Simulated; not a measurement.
# A series of single points on Nb$_{2}$O$_{5}$

System: Nb$_{2}$O$_{5}$ (7 atoms in the cell).
Method: DFT PBEsol, scalar-relativistic, plane waves, PAW, no spin polarisation.

The 8 runs differ only in the geometry, by a shift of atoms along one path in a fixed cell. The shift s is measured from run 5: O5 moves along the Cartesian direction (0.41, 0.08, 0.91), and Nb1, Nb2, O3, O4, O6 and O7 with it in fixed proportion. The structure derives from a Materials Project entry.

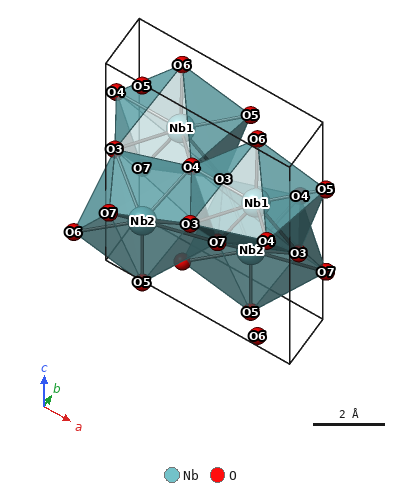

Figure 1. The structure of run 5 (polyhedral view of the cell 2 times as large as that of the calculation, set on its symmetry axes, seen slightly off an axis; polyhedra are completed across the faces of the cell; atoms are numbered from 1 in the order of the input). An atom can appear more than once, as a periodic image.

## Input of run 5
```yaml
crystal:
  lattice:
    - [2.9807452908, -2.544948369, 0.0079986715]
    - [2.9807452908, 2.544948369, 0.0079986715]
    - [-2.6869579207, 0.0, 5.0748997051]
  atoms:
    - { symbol: Nb, position: [0.7662092871, 0.8519311507, 0.7090953312] }
    - { symbol: Nb, position: [0.1480688493, 0.2337907129, 0.2909046688] }
    - { symbol: O, position: [0.7254337345, 0.2745662655, 0.5] }
    - { symbol: O, position: [0.2211619635, 0.6375208437, 0.6552038433] }
    - { symbol: O, position: [0.1200829854, 0.2524441998, 0.9703677944] }
    - { symbol: O, position: [0.7475558002, 0.8799170146, 0.0296322056] }
    - { symbol: O, position: [0.3624791563, 0.7788380365, 0.3447961567] }
basis:
  ecutwfc: 420
kpoints:
  mp_grid: { grid: [8, 8, 6] }
hamiltonian:
  xc: pbesol
scf:
  occupations: { method: gaussian, width: 0.05 }
output:
  forces: true
  stress: true
  eigenvalues: true
```

Command:
```bash
dft run input.yaml --threads 2 --pin off --max-ram 5120MiB --backend cpu --events-out ev --progress --plain --runs-dir out
```

Lattice vectors (Å) and fractional positions of run 5:
```
   2.980745   -2.544948    0.007999
   2.980745    2.544948    0.007999
  -2.686958    0.000000    5.074900
Nb  0.766209  0.851931  0.709095
Nb  0.148069  0.233791  0.290905
O   0.725434  0.274566  0.500000
O   0.221162  0.637521  0.655204
O   0.120083  0.252444  0.970368
O   0.747556  0.879917  0.029632
O   0.362479  0.778838  0.344796
```

Run 6 differs from it as follows:
```diff
-    - { symbol: Nb, position: [0.7662092871, 0.8519311507, 0.7090953312] }
-    - { symbol: Nb, position: [0.1480688493, 0.2337907129, 0.2909046688] }
-    - { symbol: O, position: [0.7254337345, 0.2745662655, 0.5] }
-    - { symbol: O, position: [0.2211619635, 0.6375208437, 0.6552038433] }
-    - { symbol: O, position: [0.1200829854, 0.2524441998, 0.9703677944] }
-    - { symbol: O, position: [0.7475558002, 0.8799170146, 0.0296322056] }
-    - { symbol: O, position: [0.3624791563, 0.7788380365, 0.3447961567] }
+    - { symbol: Nb, position: [0.7661790027, 0.8522118471, 0.7099533089] }
+    - { symbol: Nb, position: [0.1477881529, 0.2338209973, 0.2900466911] }
+    - { symbol: O, position: [0.726685413, 0.273314587, 0.5] }
+    - { symbol: O, position: [0.2226969579, 0.6375047054, 0.6573699666] }
+    - { symbol: O, position: [0.1240527153, 0.2574108721, 0.9757280461] }
+    - { symbol: O, position: [0.7425891279, 0.8759472847, 0.0242719539] }
+    - { symbol: O, position: [0.3624952946, 0.7773030421, 0.3426300334] }
```

## Results, with one run withheld

```tsv
run	shift s of O5 (Å)	free energy per atom, from the lowest run given (meV)	pressure (GPa)	gap on the mesh (eV)	force along the path (eV/Å)
1	−0.1800	39.15	4.14	1.92	4.831
2	−0.1500	20.99	2.62	1.91	3.647
3	−0.1200	7.90	1.43	1.90	2.463
4	−0.0300	0.00	−0.22	1.89	−1.317
5	0.0000	8.61	−0.13	1.88	−2.716
6	0.0300	?	?	?	?
7	0.0450	33.27	0.60	1.88	−4.993
8	0.0600	44.84	1.00	1.88	−5.805
```

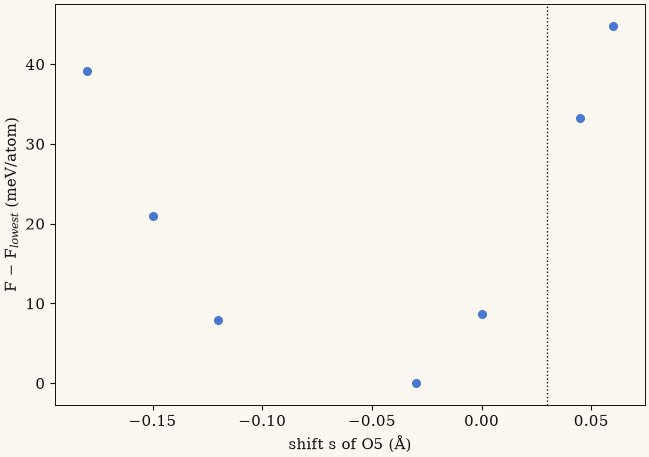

Figure 2. Free energy per atom of the runs given; the dotted line marks run 6.

Estimate the energy of run 6 from the others.

A cubic polynomial in the coordinate, fitted to the 7 runs given, misses them by at most 0.08 meV per atom. With x = s + 0.0536, it reads F = −2.8209 + 41.01 x + 3148.2 x² + 1576.8 x³ (meV per atom). At run 6 it gives 23.53 meV per atom, and the run itself gives 23.42. The slope of the fit gives a force −dF/ds of −4.203 eV/Å along the path (summed over the atoms that move), and the printed forces give −4.209 eV/Å. The fit has its minimum at s = −0.0601 Å. The gap on the mesh lies between 1.88 eV (run 6) and 1.92 eV (run 1); run 6 has 1.88 eV. These are gaps of this functional on this mesh, which can miss the band edges; they aren't the measured gap.

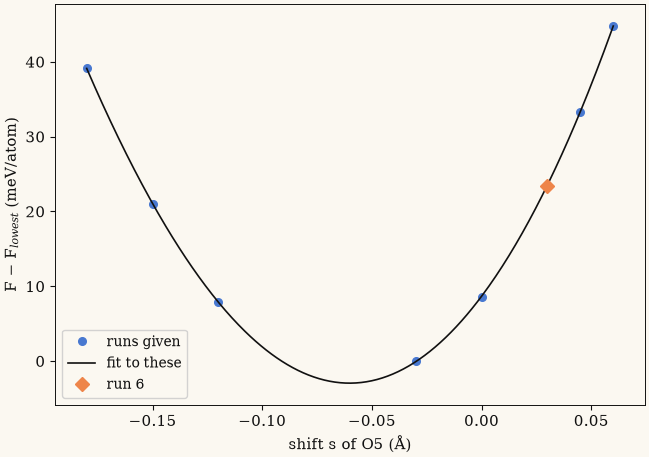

Figure 3. The fit and the withheld run.

## Output, shortened to warnings, some set-up lines, iterations and results (run 6)
```
Basis set: ecut = 420 eV, 1529 PW (Γ), exchange–correlation on 54×54×80 points (8 copies of the dense FFT grid, shifted against one another)
Symmetry: 2 space group operations
k-points: 114 of 384 (time reversal used)
Initial density: superposition of atomic densities (neutral atoms: chi_scale 0, normalization atom), corrected by the library's trained network
[...]
SCF iter   1: F=—  HF=-11798.924520 eV  |F-HF|=—  |Δ(HF+E_count)|=         —  Δρ=2.08e-2  dr2=2.91e-1  ethr=1.77e-3  ⟨swp⟩=6.0  Hψ=16768  notcnv=0
SCF iter   2: F=—  HF=-11798.878077 eV  |F-HF|=—  |Δ(HF+E_count)|=   4.64e-2  Δρ=8.20e-3  dr2=4.36e-2  ethr=5.19e-4  ⟨swp⟩=2.3  Hψ=7086  notcnv=0  defer=196
SCF iter   3: F=—  HF=-11798.871064 eV  |F-HF|=—  |Δ(HF+E_count)|=   7.01e-3  Δρ=3.07e-3  dr2=3.58e-3  ethr=7.78e-5  ⟨swp⟩=2.0  Hψ=6106  notcnv=0  defer=82
SCF iter   4: F=—  HF=-11798.871303 eV  |F-HF|=—  |Δ(HF+E_count)|=   2.39e-4  Δρ=5.54e-4  dr2=2.16e-4  ethr=6.39e-6  ⟨swp⟩=2.0  Hψ=6287  notcnv=0  defer=82
SCF iter   5: F=—  HF=-11798.871306 eV  |F-HF|=—  |Δ(HF+E_count)|=   3.05e-6  Δρ=3.53e-4  dr2=8.86e-5  ethr=3.86e-7  ⟨swp⟩=2.0  Hψ=5990  notcnv=0  defer=82
SCF iter   6: F=—  HF=-11798.871302 eV  |F-HF|=—  |Δ(HF+E_count)|=   3.60e-6  Δρ=7.05e-5  dr2=4.16e-6  ethr=1.58e-7  ⟨swp⟩=2.0  Hψ=5478  notcnv=0  defer=82
SCF iter   7: F=—  HF=-11798.871303 eV  |F-HF|=—  |Δ(HF+E_count)|=   5.41e-7  Δρ=2.65e-5  dr2=5.69e-7  ethr=7.42e-9  ⟨swp⟩=2.1  Hψ=5442  notcnv=0  defer=82
SCF iter   8: F=—  HF=-11798.871303 eV  |F-HF|=—  |Δ(HF+E_count)|=   3.94e-7  Δρ=2.84e-5  dr2=5.42e-7  ethr=1.79e-10  ⟨swp⟩=8.6  Hψ=17399  notcnv=0
SCF iter   9: F=-11798.871303 eV  HF=-11798.871303 eV  |F-HF|=1.05e-8  |Δ(HF+E_count)|=   9.00e-8  Δρ=4.75e-6  dr2=1.91e-8  ethr=1.79e-10  ⟨swp⟩=3.0  Hψ=15280  notcnv=0
SCF 1 converged in 9 iterations: F = -11798.871303 eV  dr2 = 1.91e-8
SCF converged after 9 iterations
Free energy (F): -11798.871303 eV
Harris-Foulkes:  -11798.871303 eV  (|F-HF|=1.05e-8)
Internal energy: -11798.871303 eV  (E = F + TS)
E sigma→0 (E₀):  -11798.871303 eV
Fermi energy:    11.442858 eV
--- Per-component energies (eV) ---
  E_band       = -274.810101
  E_kinetic    = 1661.253582
  E_local      = -3454.569799  (includes V_loc(G=0)·N_el)
  E_nonlocal   = 476.005022
  E_hartree    = 1162.874563
  E_xc         = -712.893383
  E_vxc        = -891.927457  (∫ρ·V_xc dr)
  E_paw        = -6793.412556  (= ΣΔE_a)
  E_vpaw       = -391.329531  (= ΣTr[D̂ρ^β])
  E_aug_tail   = 0.012242  (compensation charges beyond the density's cutoff)
  E_ewald      = -4138.694832
  E_core_change = 0.553857  (= ΣΔE_core)
  E_smearing   = -0.000000  (= −TS)
  E_closure    = 0.000000  (closes the sum)
  Σ components = -11798.871303   (vs F -11798.871303, Δ=0.00e0)
--- Forces (eV/Å), atoms counted from 1 ---
  atom   1  Nb     0.49020499    -0.24788687    -1.58211148
  atom   2  Nb    -0.49020499    -0.24788687     1.58211148
  atom   3  O      0.00000000     0.31495864     0.00000000
  atom   4  O      0.00088054     0.20909511    -0.54770487
  atom   5  O     -0.40089965    -0.11870092    -1.54790521
  atom   6  O      0.40089965    -0.11870092     1.54790521
  atom   7  O     -0.00088054     0.20909511     0.54770487
  max |Σ_I F_I| component: 2.67e-5 eV/Å
--- Stress (GPa, compression-positive) ---
       -2.002972      -0.000000      -1.861265
       -0.000000      -2.451442      -0.000000
       -1.861265      -0.000000       5.279348
  P = ⅓ Tr σ = 0.2750 GPa (2.750 kbar)
```

Timing: 8 timed runs behind this (PBEsol single point; inputs of 7 atoms) took 15 s of wall time each, on 2 threads of Arm Neoverse V2. The hosts were shared with other jobs. The program was a development build.
